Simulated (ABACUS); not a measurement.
# Energy of MnSe along an even scaling of the cell

System: MnSe (Fm-3m, 2 atoms in the cell).
Method: Kohn-Sham DFT of a periodic cell, LDA, PseudoDojo NC SR 0.4.1 LDA standard, spin-polarised (ABACUS 3.10.1).

The 7 runs differ only in the geometry, by an even scaling of the cell at fixed fractional positions. The structure derives from a Materials Project entry.

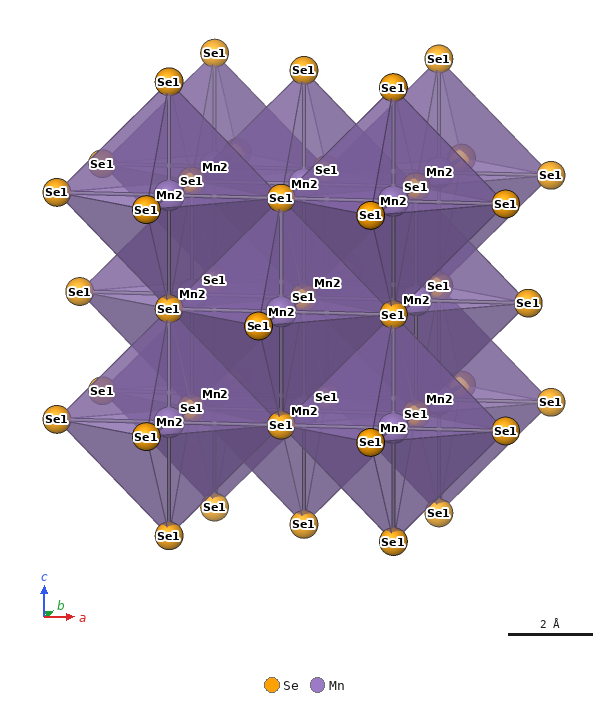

Figure 1. The structure of run 4 (polyhedral view of the cell 4 times as large as that of the calculation, set on its symmetry axes, seen slightly off an axis; polyhedra are completed across the faces of the cell; atoms are numbered from 1 in the order of the input).

**The input of run 4**
```
INPUT_PARAMETERS
suffix              MnSe
calculation         scf
basis_type          pw
pseudo_dir          ./
latname             fcc
symmetry            1
dft_functional      pz
ecutwfc             97
pseudo_rcut         10
nspin               2
nbands              22
ks_solver           dav
smearing_method     fd
smearing_sigma      0.00367493
scf_thr             1e-08
scf_nmax            100
mixing_type         broyden
mixing_beta         0.4
cal_force           1
cal_stress          1
kpar                4
```

**File STRU of run 4**
```
ATOMIC_SPECIES
Se 78.9710 Se.upf
Mn 54.9380 Mn.upf

LATTICE_CONSTANT
10.3341247237

ATOMIC_POSITIONS
Direct

Se
0.0
1
0.5000000000 0.5000000000 0.5000000000 1 1 1 mag 0

Mn
0.0
1
0.0000000000 0.0000000000 0.0000000000 1 1 1 mag 4
```

**File KPT of run 4**
```
K_POINTS
0
Gamma
6 6 6 0 0 0
```

Command:
```bash
OMP_NUM_THREADS=1 mpirun -np 4 abacus > log
```

Lattice vectors (Å) and fractional positions of run 4:
```
  -2.734292    0.000000    2.734292
   0.000000    2.734292    2.734292
  -2.734292    2.734292    0.000000
Se  0.500000  0.500000  0.500000
Mn  0.000000  0.000000  0.000000
```

Run 2 differs from it as follows:
```diff
-10.3341247237
+10.1944572685
```

**Results, with one run withheld**

```csv
run,volume per atom (Å³),"free energy per atom, from the lowest run given (meV)",pressure (GPa)
1,19.216,0.00,−7.62
2,19.625,?,?
3,20.034,44.71,−9.79
4,20.443,70.51,−10.45
5,20.851,97.73,−10.94
6,21.260,126.14,−11.38
7,21.669,155.65,−11.78
```

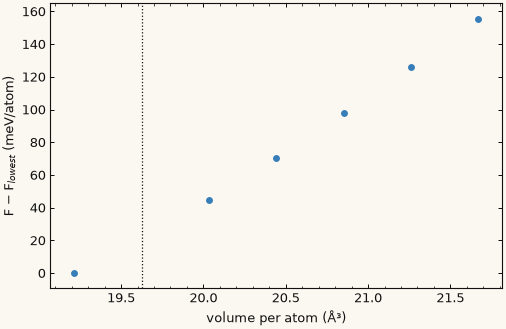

Figure 2. Free energy per atom of the runs given; the dotted line marks run 2.

What should run 2 give?

A cubic polynomial in V^(−2/3) (the Birch–Murnaghan form), fitted to the 6 runs given, misses them by at most 0.07 meV per atom. With x = V^(−2/3) − 0.13328 Å⁻², it reads F = 77.593 − 15259 x + 3.8063e+05 x² + 6.1459e+06 x³ (meV per atom). At run 2 it gives 21.09 meV per atom, and the run itself gives 20.96. The slope of the fit gives a pressure −dF/dV of −8.80 GPa there, and the run prints −8.84 GPa. The fit has no minimum inside this range.

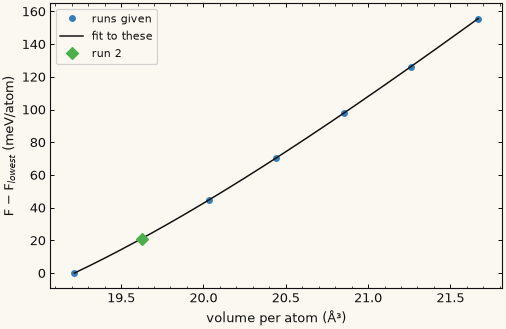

Figure 3. The fit and the withheld run.

**Some lines of the output (run 2)**
```
[...]
 E_Fermi        0.8615284670         11.7216961405
 E_Fermi        0.8445760842         11.4910471391
 E_Fermi        0.8404968765         11.4355466710
 E_Fermi        0.8459776041         11.5101157966
 E_Fermi        0.8458132265         11.5078793246
 E_Fermi        0.8456573183         11.5057580840
 E_Fermi        0.8456633336         11.5058399261
 E_Fermi        0.8456593506         11.5057857354
 E_KS(sigma->0) -459.9401441356      -6257.8066991855
 E_Fermi        0.8456734220         11.5059771863
 final etot is -6257.8097825 eV
 EFERMI = 11.505977186 eV
 TOTAL-PRESSURE: -88.401527 KBAR
 !FINAL_ETOT_IS -6257.8097825217691934 eV
```

Run times: 7 timed runs behind this (LDA equation of state; inputs of 2 atoms) took 11 to 12 s of wall time each (median 11 s), on 4 MPI ranks of Intel Xeon Platinum 8559C (Emerald Rapids). The hosts were shared with other jobs, which can slow a run.
